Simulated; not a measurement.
# Band-structure calculation, with input and output: SrWO₄ (part 2 of 2)

Continued. System: SrWO₄ (I4₁/a, 12 atoms in the cell). Method: DFT PBEsol, spin-orbit coupling, plane waves, PAW; cutoff 420 eV, 6×6×6 k-mesh, Gaussian smearing of 0.02 eV. The structure derives from a Materials Project entry.

Geometry of the input (Å; fractional positions):
```
-2.7026  2.7026  5.9184
2.7026  -2.7026  5.9184
2.7026  2.7026  -5.9184
Sr 0.7500  0.2500  0.5000
Sr 0.0000  0.0000  0.0000
W  0.2500  0.7500  0.5000
W  0.5000  0.5000  0.0000
O  0.4400  0.8192  0.0921
O  0.5692  0.9770  0.8792
O  0.0978  0.6900  0.1208
O  0.7270  0.3478  0.9079
O  0.0230  0.9022  0.5921
O  0.6522  0.5600  0.3792
O  0.1808  0.2730  0.6208
O  0.3100  0.4308  0.4079
```

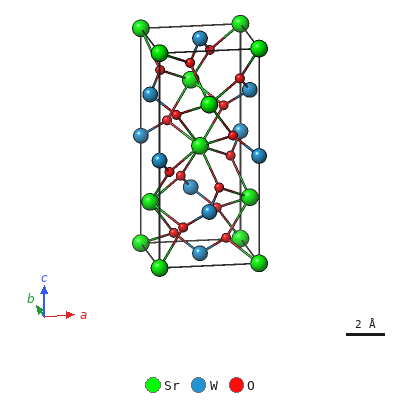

The structure as given in the input (ball-and-stick view of the cell 2 times as large as that of the calculation, set on its symmetry axes, seen slightly off an axis).

Log, continued:
```
--- Per-component energies (eV) ---
  E_band       = -757.466863
  E_kinetic    = 2781.040328
  E_local      = -6671.694935  (includes V_loc(G=0)·N_el)
  E_nonlocal   = 788.261725
  E_hartree    = 2252.844303
  E_xc         = -1452.413766
  E_vxc        = -1542.737666  (∫ρ·V_xc dr)
  E_paw        = -23419.649430  (= ΣΔE_a)
  E_vpaw       = -618.039080  (= ΣTr[D̂ρ^β])
  E_aug_tail   = 0.019524  (compensation charges beyond the density's cutoff)
  E_ewald      = -6325.261061
  E_core_change = 1.005380  (= ΣΔE_core)
  E_smearing   = -0.000000  (= −TS)
  E_closure    = -0.000000  (closes the sum)
  Σ components = -32045.847932   (vs F -32045.847932, Δ=0.00e0)
--- Forces (eV/Å), atoms counted from 1 ---
  atom   1  Sr     0.00000000     0.00000000     0.00000000
  atom   2  Sr     0.00000000     0.00000000     0.00000000
  atom   3  W      0.00000000     0.00000000     0.00000000
  atom   4  W      0.00000000     0.00000000     0.00000000
  atom   5  O     -0.03374352     0.02130657    -0.02797020
  atom   6  O     -0.02130657    -0.03374352    -0.02797020
  atom   7  O      0.02130657     0.03374352    -0.02797020
  atom   8  O      0.03374352    -0.02130657    -0.02797020
  atom   9  O     -0.03374352     0.02130657     0.02797020
  atom  10  O     -0.02130657    -0.03374352     0.02797020
  atom  11  O      0.02130657     0.03374352     0.02797020
  atom  12  O      0.03374352    -0.02130657     0.02797020
  max |Σ_I F_I| component: 1.39e-17 eV/Å
--- Stress (GPa, compression-positive) ---
       -0.232918      -0.000000       0.000000
        0.000000      -0.232918       0.000000
        0.000000      -0.000000      -0.206693
  P = ⅓ Tr σ = -0.2242 GPa (-2.242 kbar)
--- Band table (eV; the first three rows and the last of 36) ---
  k-point 0: bands = ["-66.4130", "-66.4130", "-66.4126", "-66.4126", "-37.9939", "-37.9939", "-37.9903", "-37.9903", "-28.4077", "-28.4077", "-28.4018", "-28.4018", "-28.3964", "-28.3964", "-28.3770", "-28.3770", "-24.7482", "-24.7482", "-24.7129", "-24.7129", "-10.1800", "-10.1800", "-9.7752", "-9.7752", "-9.6317", "-9.6317", "-9.4079", "-9.4079", "-9.3466", "-9.3466", "-9.2792", "-9.2792", "-9.1880", "-9.1880", "-9.1063", "-9.1063", "-7.3594", "-7.3594", "-7.3458", "-7.3458", "-6.3739", "-6.3739", "-6.2982", "-6.2982", "-6.2497", "-6.2497", "-6.2107", "-6.2107", "2.4565", "2.4565", "2.7172", "2.7172", "2.7485", "2.7485", "2.7758", "2.7758", "2.8722", "2.8722", "3.2370", "3.2370", "3.4454", "3.4454", "3.7394", "3.7394", "3.7578", "3.7578", "3.8274", "3.8274", "3.8392", "3.8392", "4.0263", "4.0263", "4.8546", "4.8546", "5.2543", "5.2543", "5.2715", "5.2715", "5.5521", "5.5521", "5.5872", "5.5872", "5.7715", "5.7715", "5.7894", "5.7894", "5.8223", "5.8223", "5.9965", "5.9965", "6.3706", "6.3706", "6.6705", "6.6705", "6.7276", "6.7276", "11.1206", "11.1206", "11.4662", "11.4662", "11.7008", "11.7008", "11.7762", "11.7762", "12.3051", "12.3051", "13.0803", "13.0803", "13.0855", "13.0855", "13.2886", "13.2886", "13.4330", "13.4330", "13.4593", "13.4593", "14.1545", "14.1545", "14.5361", "14.5361"]
  k-point 1: bands = ["-66.4129", "-66.4129", "-66.4126", "-66.4126", "-37.9937", "-37.9937", "-37.9906", "-37.9906", "-28.4076", "-28.4076", "-28.4032", "-28.4032", "-28.3942", "-28.3942", "-28.3781", "-28.3781", "-24.7454", "-24.7454", "-24.7151", "-24.7151", "-10.2008", "-10.2008", "-9.7584", "-9.7584", "-9.6211", "-9.6211", "-9.4906", "-9.4906", "-9.3439", "-9.3439", "-9.2392", "-9.2392", "-9.2139", "-9.2139", "-9.0408", "-9.0408", "-7.3696", "-7.3696", "-7.3404", "-7.3404", "-6.3798", "-6.3798", "-6.2886", "-6.2886", "-6.2760", "-6.2760", "-6.1911", "-6.1911", "2.4602", "2.4602", "2.5580", "2.5580", "2.7771", "2.7771", "2.9305", "2.9305", "3.1356", "3.1356", "3.2369", "3.2369", "3.4022", "3.4022", "3.6404", "3.6404", "3.7166", "3.7166", "3.7604", "3.7604", "3.8380", "3.8380", "4.1492", "4.1492", "4.7754", "4.7754", "5.0995", "5.0995", "5.2277", "5.2277", "5.5823", "5.5823", "5.6782", "5.6782", "5.7561", "5.7561", "5.7741", "5.7741", "5.8819", "5.8819", "6.1347", "6.1347", "6.3375", "6.3375", "6.4825", "6.4825", "6.6327", "6.6327", "11.2125", "11.2125", "11.5145", "11.5145", "11.6564", "11.6564", "11.8505", "11.8505", "12.7044", "12.7044", "12.9397", "12.9397", "13.0526", "13.0526", "13.3439", "13.3439", "13.3863", "13.3863", "13.6383", "13.6383", "14.2377", "14.2377", "14.7957", "14.7957"]
  k-point 2: bands = ["-66.4129", "-66.4129", "-66.4127", "-66.4127", "-37.9931", "-37.9931", "-37.9913", "-37.9913", "-28.4073", "-28.4073", "-28.4052", "-28.4052", "-28.3900", "-28.3900", "-28.3811", "-28.3811", "-24.7385", "-24.7385", "-24.7213", "-24.7213", "-10.1193", "-10.1193", "-9.7210", "-9.7210", "-9.6504", "-9.6504", "-9.5087", "-9.5087", "-9.4364", "-9.4364", "-9.2520", "-9.2520", "-9.1972", "-9.1972", "-9.0593", "-9.0593", "-7.3622", "-7.3622", "-7.3338", "-7.3338", "-6.3767", "-6.3767", "-6.3254", "-6.3254", "-6.2562", "-6.2562", "-6.1787", "-6.1787", "2.5062", "2.5062", "2.7160", "2.7160", "2.8226", "2.8226", "2.9543", "2.9543", "3.0955", "3.0955", "3.3045", "3.3045", "3.4444", "3.4444", "3.6182", "3.6182", "3.7105", "3.7105", "3.7472", "3.7472", "3.8725", "3.8725", "4.1935", "4.1935", "4.8061", "4.8061", "5.0376", "5.0376", "5.1622", "5.1622", "5.4954", "5.4954", "5.5986", "5.5986", "5.7350", "5.7350", "5.8744", "5.8744", "6.0098", "6.0098", "6.0643", "6.0643", "6.2323", "6.2323", "6.3757", "6.3757", "6.4791", "6.4791", "11.2885", "11.2885", "11.4476", "11.4476", "11.6694", "11.6694", "11.8572", "11.8572", "12.7063", "12.7063", "12.9442", "12.9442", "13.2615", "13.2615", "13.5586", "13.5586", "13.7579", "13.7579", "13.8218", "13.8218", "14.2675", "14.2675", "15.1182", "15.1182"]
  k-point 35: bands = ["-66.4128", "-66.4128", "-66.4128", "-66.4128", "-37.9921", "-37.9921", "-37.9921", "-37.9921", "-28.4057", "-28.4057", "-28.4057", "-28.4057", "-28.3858", "-28.3858", "-28.3858", "-28.3858", "-24.7304", "-24.7304", "-24.7304", "-24.7304", "-10.0742", "-10.0742", "-10.0742", "-10.0742", "-9.5963", "-9.5963", "-9.5963", "-9.5963", "-9.1935", "-9.1935", "-9.1935", "-9.1935", "-9.0327", "-9.0327", "-9.0327", "-9.0327", "-7.3933", "-7.3933", "-7.3933", "-7.3933", "-6.3988", "-6.3988", "-6.3988", "-6.3988", "-6.1980", "-6.1980", "-6.1980", "-6.1980", "2.5394", "2.5394", "2.5394", "2.5394", "2.9937", "2.9937", "2.9937", "2.9937", "3.0671", "3.0671", "3.0671", "3.0671", "3.4196", "3.4196", "3.4196", "3.4196", "3.5611", "3.5611", "3.5611", "3.5611", "4.4227", "4.4227", "4.4227", "4.4227", "4.7260", "4.7260", "4.7260", "4.7260", "5.0165", "5.0165", "5.0165", "5.0165", "5.5958", "5.5958", "5.5958", "5.5958", "6.2773", "6.2773", "6.2773", "6.2773", "6.3400", "6.3400", "6.3400", "6.3400", "6.6248", "6.6248", "6.6248", "6.6248", "11.2092", "11.2092", "11.2092", "11.2092", "11.5032", "11.5032", "11.5032", "11.5032", "12.8222", "12.8222", "12.8222", "12.8222", "13.7470", "13.7470", "13.7470", "13.7470", "13.9489", "13.9489", "13.9489", "13.9489", "14.2052", "14.2052", "14.2052", "14.2052"]
--- Löwdin populations: 12 sites ---
  site symbol       q [e]
     0     Sr      8.3004
     1     Sr      8.3004
     2      W     12.2578
     3      W     12.2578
     4      O      6.7677
     5      O      6.7677
     6      O      6.7677
     7      O      6.7677
     8      O      6.7677
     9      O      6.7677
    10      O      6.7677
    11      O      6.7677
  spilling = 0.007726 (of n_electrons = 96.000000)
```

File populations.tsv:
```
# site	symbol	l	j	q
# orbitals = lowdin
# n_electrons = 96.000000
# spilling = 0.007726
0	Sr	0_4S	0.5	1.978023
0	Sr	0_5S	0.5	0.342206
0	Sr	1_4P	0.5	1.993894
0	Sr	1_4P	1.5	3.986301
1	Sr	0_4S	0.5	1.978023
1	Sr	0_5S	0.5	0.342206
1	Sr	1_4P	0.5	1.993894
1	Sr	1_4P	1.5	3.986301
2	W	0_5S	0.5	1.975230
2	W	0_6S	0.5	0.443203
2	W	1_5P	0.5	1.991575
2	W	1_5P	1.5	3.970781
2	W	2_5D	1.5	1.632537
2	W	2_5D	2.5	2.244499
3	W	0_5S	0.5	1.975230
3	W	0_6S	0.5	0.443203
3	W	1_5P	0.5	1.991575
3	W	1_5P	1.5	3.970781
3	W	2_5D	1.5	1.632537
3	W	2_5D	2.5	2.244499
4	O	0_2S	0.5	1.808223
4	O	1_2P	0.5	1.661625
4	O	1_2P	1.5	3.297882
5	O	0_2S	0.5	1.808223
5	O	1_2P	0.5	1.661625
5	O	1_2P	1.5	3.297882
6	O	0_2S	0.5	1.808223
6	O	1_2P	0.5	1.661625
6	O	1_2P	1.5	3.297882
7	O	0_2S	0.5	1.808223
7	O	1_2P	0.5	1.661625
7	O	1_2P	1.5	3.297882
8	O	0_2S	0.5	1.808223
8	O	1_2P	0.5	1.661625
8	O	1_2P	1.5	3.297882
9	O	0_2S	0.5	1.808223
9	O	1_2P	0.5	1.661625
9	O	1_2P	1.5	3.297882
10	O	0_2S	0.5	1.808223
10	O	1_2P	0.5	1.661625
10	O	1_2P	1.5	3.297882
11	O	0_2S	0.5	1.808223
11	O	1_2P	0.5	1.661625
11	O	1_2P	1.5	3.297882
```

Results in brief:

- outcome: converged
- space group (tolerance 0.01 Å): I4₁/a (88)
- electrons treated: 96
- free energy: −32045.8479 eV
- Fermi energy: 8.924 eV
- gap on the k-point mesh: 4.39 eV
- gap on the band path: 4.39 eV
- net moment of the cell: 0.00 μB
- integrated absolute moment: 0.00 μB
- pressure: −0.22 GPa
- largest force (length of the vector): 0.049 eV/Å
- hardware: 4 threads of Arm Neoverse N1, 98 GiB of memory available, shared host
- wall time: 6.2 min (CPU time 24 min)
- peak memory: 3 GiB
